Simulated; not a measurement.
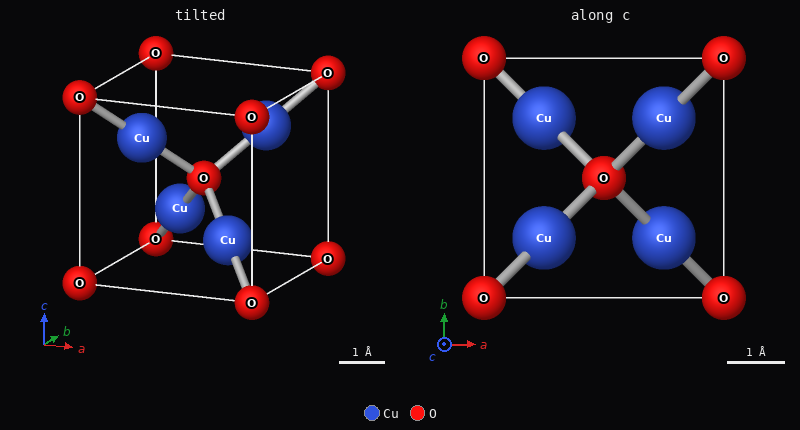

Ball-and-stick representation of a periodic structure, projected slightly off an axis and along the c axis. The lines enclose the unit cell; boundary atoms appear with their images.

Cu2O, a = 4.246 Å, b = 4.246 Å, c = 4.331 Å, α = 90.00°, β = 90.00°, γ = 90.00°. Strictly the space group is P4_2/nnm (No. 134, within 0.01 Å). It is a distorted form of a primitive cubic structure, space group Pn-3m (No. 224) within 0.25 Å: cuprite (Cu₂O) type. The structure was taken from a structure listed in the Materials Project. The cell was then strained or its atoms displaced on purpose. It went into a calculation with the program.

This one geometry was computed with an electronic-structure code (DFT, plane waves, PAW) at three levels of theory: HSE06, r2SCAN and PBE. It was relaxed with r2SCAN and then strained.

Question: Which level gives the highest pressure at this volume, and what does that say about its equilibrium volume?

Answer: Highest: PBE (2.0 GPa), which points to the largest equilibrium volume. Lowest, with the smallest volume: r2SCAN (-2.4 GPa). Levels within 0.5 GPa of each other can't be told apart.

Question: How does the band gap change with the level of theory?

Answer: PBE: a gap of 0.49 eV, direct; r2SCAN: a gap of 0.73 eV, direct; HSE06: a gap of 1.96 eV, direct.

Question: Collect the results in a table.

Answer:
| level | cutoff (eV) | k-mesh of the run's cell | gap (eV) | pressure (GPa) |
| --- | --- | --- | --- | --- |
| HSE06 | 420 | 4×4×4 | 1.96 | 0.7 |
| r2SCAN | 500 | 6×6×6 | 0.73 | -2.4 |
| PBE | 420 | 6×6×6 | 0.49 | 2.0 |

Gaps are taken on the k-mesh, the band path or extra points of each run.

Wall time of the runs with 6 atoms in the input: PBE single point, 4.3 s on 2 threads; r2SCAN single point, 7.8 s on 2 threads; HSE06 single point, 42 s on one NVIDIA H100 GPU, with 2 threads. They ran on 2 threads of AMD EPYC 7R13 (Zen 3), plus one NVIDIA H100 GPU for one of the runs. The times give a sense of scale, and aren't a controlled comparison. The hosts were shared, so the times are rough. The program was a development build.
